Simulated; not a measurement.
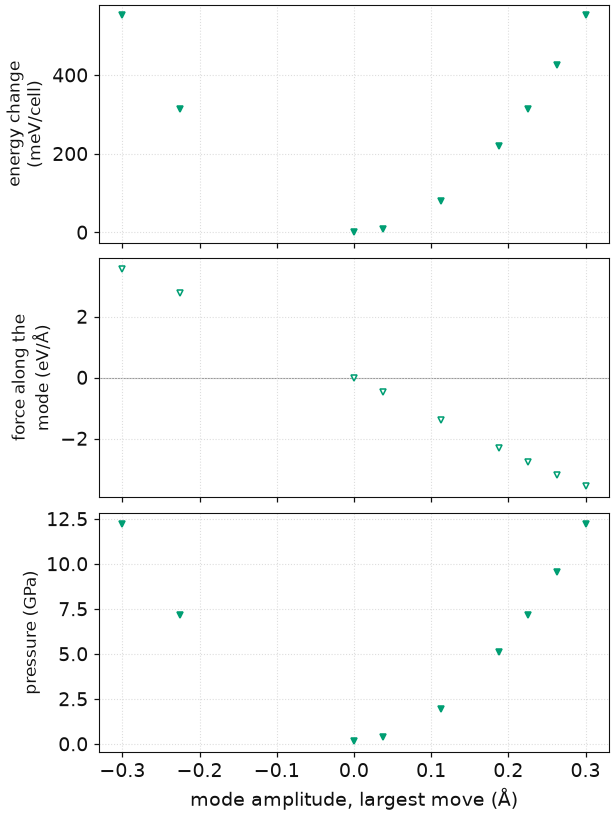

The figure shows the energy change, force along the mode and pressure against mode amplitude for Au, space group Im-3m (No. 229).

Starting cell:
```xyz
2
Lattice="-1.6211 1.6211 1.6211 1.6211 -1.6211 1.6211 3.2421 3.2421 0.0000" Properties=species:S:1:pos:R:3 pbc="T T T"
Au    0.0000    0.0000    0.0000
Au    1.6211    1.6211    1.6211
```

Displacement pattern for amplitude 1 (x, y, z for each atom, in the order of the cell):
```json
{"atom": "Au1", "x": "0.00", "y": "0.00", "z": "-1.00"}
{"atom": "Au2", "x": "0.00", "y": "0.00", "z": "1.00"}
```

How it was computed, with an electronic-structure code: a normal mode of the cell frozen into a crystal at growing amplitude, by plane-wave density functional theory with PAW datasets, free energies less that of the undisturbed cell, pressure positive in compression; scalar-relativistic. Level: PBEsol, no spin polarisation.

wave cutoff 420 eV; k mesh 22×22×14; occupations Gaussian; smearing width 0.15 eV; k shift (0, 0, 0) (mesh steps); start relaxed.

The points at mode amplitude −0.225, −0.075, 0.15 and 0.3 follow from computed ones by symmetry.

The points at mode amplitude −0.1500 Å, −0.0750 Å, 0.0750 Å and 0.1500 Å are left out of the plot. What values does the calculation give there?

```tsv
mode amplitude, largest move (Å)	energy change (meV/cell)	force along the mode (eV/Å)	pressure (GPa)
-0.1500	140.2	1.86	3.4
-0.0750	35.1	0.94	1.0
0.0750	35.1	-0.94	1.0
0.1500	140.2	-1.86	3.4
```

Run times: 9 of the runs behind this (PBEsol single point; inputs of 2 atoms) took 5.3 to 7.6 s of wall time each (median 5.5 s), on 2 threads of AMD EPYC 9R45 (Zen 5). Launch command: `dft run input.yaml --threads 2 --pin off --max-ram 5120MiB --backend cpu --events-out ev --progress --plain --runs-dir out`. The hosts were shared, so the times are rough. The program was a development build.
